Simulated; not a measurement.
**Two runs on MoS$_{2}$**

System: MoS$_{2}$ (R3m, 3 atoms in the cell).
Method of the first run: DFT PBE+D3(BJ), scalar-relativistic, plane waves, PAW, no spin polarisation.

The structure derives from an entry of the Crystallography Open Database. Text and figures count atoms from 1; the logs count them from 0 in places.

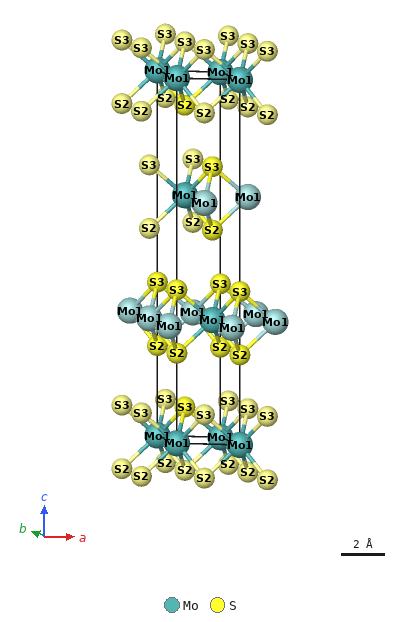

**Figure 1.** The input geometry (ball-and-stick view of the cell 3 times as large as that of the calculation, set on its symmetry axes, seen slightly off an axis; neighbours outside the cell are drawn fainter; atoms are numbered from 1 in the order of the input). An atom can appear more than once, as a periodic image.

**Input file, the first run**
```yaml
crystal:
  lattice:
    - [1.5291801475, 0.8828725698, 5.8166389361]
    - [-1.5291801475, 0.8828725698, 5.8166389361]
    - [0.0, -1.7657451397, 5.8166389361]
  atoms:
    - { symbol: Mo, position: [1.72715e-05, 1.72715e-05, 1.72715e-05] }
    - { symbol: S, position: [0.7535591261, 0.7535591261, 0.7535591261] }
    - { symbol: S, position: [0.5797236024, 0.5797236024, 0.5797236024] }
basis:
  ecutwfc: 420
kpoints:
  mp_grid: { grid: [12, 12, 12] }
hamiltonian:
  xc: pbe
  dispersion: d3bj
scf:
  occupations: { method: gaussian, width: 0.05 }
output:
  forces: true
  stress: true
  eigenvalues: true
```

Launched with:
```bash
dft run input.yaml --threads 2 --pin off --max-ram 5120MiB --backend cpu --events-out ev --progress --plain --runs-dir out
```

Hardware: 2 threads of Intel Xeon @ 2.50GHz (Skylake/Cascade Lake), 189 GiB of memory available, shared host.

**Output, shortened to warnings, some set-up lines, iterations and results (the first run)**
```
Basis set: ecut = 420 eV, 931 PW (Γ), FFT grids on a1−a3, a2−a3, a3, exchange–correlation on 48×48×90 points (8 copies of the dense FFT grid, shifted against one another)
Symmetry: 6 space group operations
k-points: 189 of 1728 (time reversal used)
Initial density: superposition of atomic densities (neutral atoms: chi_scale 0, normalization atom), corrected by the library's trained network
[...]
SCF iter   1: F=—  HF=-6763.818221 eV  |F-HF|=—  |Δ(HF+E_count)|=         —  Δρ=6.50e-3  dr2=6.21e-3  ethr=1.77e-3  ⟨swp⟩=5.9  Hψ=18239  notcnv=0
SCF iter   2: F=—  HF=-6763.820975 eV  |F-HF|=—  |Δ(HF+E_count)|=   2.75e-3  Δρ=3.34e-3  dr2=1.35e-3  ethr=2.39e-5  ⟨swp⟩=2.1  Hψ=6110  notcnv=0
SCF iter   3: F=—  HF=-6763.822861 eV  |F-HF|=—  |Δ(HF+E_count)|=   1.89e-3  Δρ=1.18e-3  dr2=3.77e-4  ethr=5.20e-6  ⟨swp⟩=2.0  Hψ=4562  notcnv=0
SCF iter   4: F=—  HF=-6763.823091 eV  |F-HF|=—  |Δ(HF+E_count)|=   2.31e-4  Δρ=9.54e-5  dr2=6.22e-6  ethr=1.45e-6  ⟨swp⟩=2.0  Hψ=4536  notcnv=0
SCF iter   5: F=—  HF=-6763.823095 eV  |F-HF|=—  |Δ(HF+E_count)|=   4.09e-6  Δρ=1.85e-5  dr2=1.04e-7  ethr=2.39e-8  ⟨swp⟩=2.3  Hψ=5081  notcnv=0
SCF iter   6: F=-6763.823096 eV  HF=-6763.823096 eV  |F-HF|=1.26e-8  |Δ(HF+E_count)|=   9.93e-8  Δρ=5.14e-6  dr2=1.89e-8  ethr=3.85e-10  ⟨swp⟩=6.2  Hψ=15382  notcnv=0
SCF 1 converged in 6 iterations: F = -6763.823096 eV  dr2 = 1.89e-8
SCF converged after 6 iterations
Free energy (F): -6763.823096 eV
Harris-Foulkes:  -6763.823096 eV  (|F-HF|=1.26e-8)
Internal energy: -6763.823096 eV  (E = F + TS)
E sigma→0 (E₀):  -6763.823096 eV
Fermi energy:    13.721424 eV
--- Per-component energies (eV) ---
  E_band       = -104.833950
  E_kinetic    = 666.189366
  E_local      = -1788.640084  (includes V_loc(G=0)·N_el)
  E_nonlocal   = 200.038713
  E_hartree    = 690.851802
  E_xc         = -382.147624
  E_vxc        = -409.926073  (∫ρ·V_xc dr)
  E_paw        = -4402.233991  (= ΣΔE_a)
  E_vpaw       = -154.201258  (= ΣTr[D̂ρ^β])
  E_aug_tail   = 0.000040  (compensation charges beyond the density's cutoff)
  E_ewald      = -1746.429577
  E_disp       = -1.451740  (pairwise vdW)
  E_smearing   = -0.000000  (= −TS)
  E_closure    = -0.000000  (closes the sum)
  Σ components = -6763.823096   (vs F -6763.823096, Δ=0.00e0)
--- Forces (eV/Å), atoms counted from 1 ---
  atom   1  Mo     0.00000000    -0.00000000     0.00167473
  atom   2  S     -0.00000000    -0.00000000     1.66398049
  atom   3  S      0.00000000     0.00000000    -1.66567038
  max |Σ_I F_I| component: 1.52e-5 eV/Å
--- Stress (GPa, compression-positive) ---
       16.902853       0.000000      -0.000000
        0.000000      16.902853      -0.000000
       -0.000000      -0.000000      18.751960
  P = ⅓ Tr σ = 17.5192 GPa (175.192 kbar)
```

For the second run the input was changed thus:
```diff
-    - [1.5291801475, 0.8828725698, 5.8166389361]
-    - [-1.5291801475, 0.8828725698, 5.8166389361]
-    - [0.0, -1.7657451397, 5.8166389361]
+    - [1.6237686103, 0.9374832442, 5.8166389361]
+    - [-1.6237686103, 0.9374832442, 5.8166389361]
+    - [0.0, -1.8749664885, 5.8166389361]
+  write_density: true
+  write_potential: true
+  elf: true
+  volumetric_format: npy
```

How does the second run compare with the first run?

With the same functional and potentials, the second run lies 48.2 meV per atom lower. The gap on the mesh goes from 0.68 to 0.25 eV. The pressure goes from 17.52 to −3.48 GPa. The largest force goes from 1.666 to 0.275 eV/Å. The volume per atom goes from 15.71 to 17.71 Å³. The number of SCF iterations is the same. The plane waves at Γ go from 931 to 1063. On the same kind of shared host the second run took about 1.4 times as long.

**Output, shortened to warnings, some set-up lines, iterations and results (the second run)**
```
Basis set: ecut = 420 eV, 1063 PW (Γ), FFT grids on a1−a2, a2, −a2+a3, exchange–correlation on 48×90×48 points (8 copies of the dense FFT grid, shifted against one another)
Symmetry: 6 space group operations
k-points: 189 of 1728 (time reversal used)
Initial density: superposition of atomic densities (neutral atoms: chi_scale 0, normalization atom), corrected by the library's trained network
[...]
SCF iter   1: F=—  HF=-6763.962179 eV  |F-HF|=—  |Δ(HF+E_count)|=         —  Δρ=5.40e-3  dr2=6.76e-3  ethr=1.77e-3  ⟨swp⟩=5.8  Hψ=17357  notcnv=0
SCF iter   2: F=—  HF=-6763.965899 eV  |F-HF|=—  |Δ(HF+E_count)|=   3.72e-3  Δρ=2.77e-3  dr2=1.06e-3  ethr=2.60e-5  ⟨swp⟩=2.6  Hψ=6715  notcnv=0
SCF iter   3: F=—  HF=-6763.967447 eV  |F-HF|=—  |Δ(HF+E_count)|=   1.55e-3  Δρ=1.12e-3  dr2=2.64e-4  ethr=4.07e-6  ⟨swp⟩=2.0  Hψ=4572  notcnv=0
SCF iter   4: F=—  HF=-6763.967759 eV  |F-HF|=—  |Δ(HF+E_count)|=   3.12e-4  Δρ=8.91e-5  dr2=1.53e-6  ethr=1.02e-6  ⟨swp⟩=2.0  Hψ=4545  notcnv=0
SCF iter   5: F=—  HF=-6763.967755 eV  |F-HF|=—  |Δ(HF+E_count)|=   4.22e-6  Δρ=1.42e-5  dr2=5.65e-8  ethr=5.87e-9  ⟨swp⟩=2.0  Hψ=5495  notcnv=0
SCF iter   6: F=-6763.967755 eV  HF=-6763.967755 eV  |F-HF|=2.15e-9  |Δ(HF+E_count)|=   9.59e-8  Δρ=3.58e-6  dr2=8.57e-9  ethr=2.17e-10  ⟨swp⟩=6.2  Hψ=20377  notcnv=0
SCF 1 converged in 6 iterations: F = -6763.967755 eV  dr2 = 8.57e-9
SCF converged after 6 iterations
Free energy (F): -6763.967755 eV
Harris-Foulkes:  -6763.967755 eV  (|F-HF|=2.15e-9)
Internal energy: -6763.967755 eV  (E = F + TS)
E sigma→0 (E₀):  -6763.967755 eV
Entropy (-TS):   -0.000000 eV (-0.000 meV/atom)
Fermi energy:    11.598072 eV
--- Per-component energies (eV) ---
  E_band       = -151.990392
  E_kinetic    = 655.156171
  E_local      = -1805.356291  (includes V_loc(G=0)·N_el)
  E_nonlocal   = 199.259835
  E_hartree    = 678.436262
  E_xc         = -378.194780
  E_vxc        = -404.607229  (∫ρ·V_xc dr)
  E_paw        = -4401.509570  (= ΣΔE_a)
  E_vpaw       = -153.317238  (= ΣTr[D̂ρ^β])
  E_aug_tail   = 0.000046  (compensation charges beyond the density's cutoff)
  E_ewald      = -1710.476041
  E_disp       = -1.283387  (pairwise vdW)
  E_smearing   = -0.000000  (= −TS)
  E_closure    = 0.000000  (closes the sum)
  Σ components = -6763.967755   (vs F -6763.967755, Δ=0.00e0)
--- Forces (eV/Å), atoms counted from 1 ---
  atom   1  Mo     0.00000000    -0.00000000     0.00099990
  atom   2  S     -0.00000000    -0.00000000     0.27377416
  atom   3  S      0.00000000     0.00000000    -0.27476791
  max |Σ_I F_I| component: 6.15e-6 eV/Å
--- Stress (GPa, compression-positive) ---
       -6.764369       0.000000       0.000000
        0.000000      -6.764369      -0.000000
        0.000000      -0.000000       3.080651
  P = ⅓ Tr σ = -3.4827 GPa (-34.827 kbar)
```

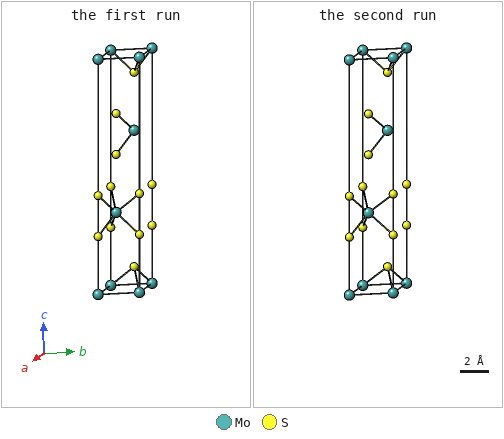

**Figure 2.** The two input geometries at one scale (ball-and-stick view of the cell 3 times as large as that of the calculation, set on its symmetry axes, seen slightly off an axis). No atom moves by more than 0.005 Å relative to the cell. Cell: a = b 3.058 → 3.248 Å (+6.2 %), c stays at 17.450 Å. Volume +12.8 %. Among the contacts that change: Mo–S 2.328 → 2.412 Å.

**The two runs side by side**

```csv
quantity,the first run,the second run
outcome,converged,converged
free energy per atom (eV),−2254.6077,−2254.6559
gap on the mesh (eV),0.68,0.25
pressure (GPa),17.52,−3.48
volume per atom (Å³),15.71,17.71
largest force (eV/Å),1.666,0.275
SCF iterations,6,6
irreducible k-points,189,189
plane waves at Γ,931,1063
wall time (shared host),15 s,22 s
```

For the first run: The cell is under a pressure of 17.5 GPa at this level, so it is not at its volume of zero pressure.
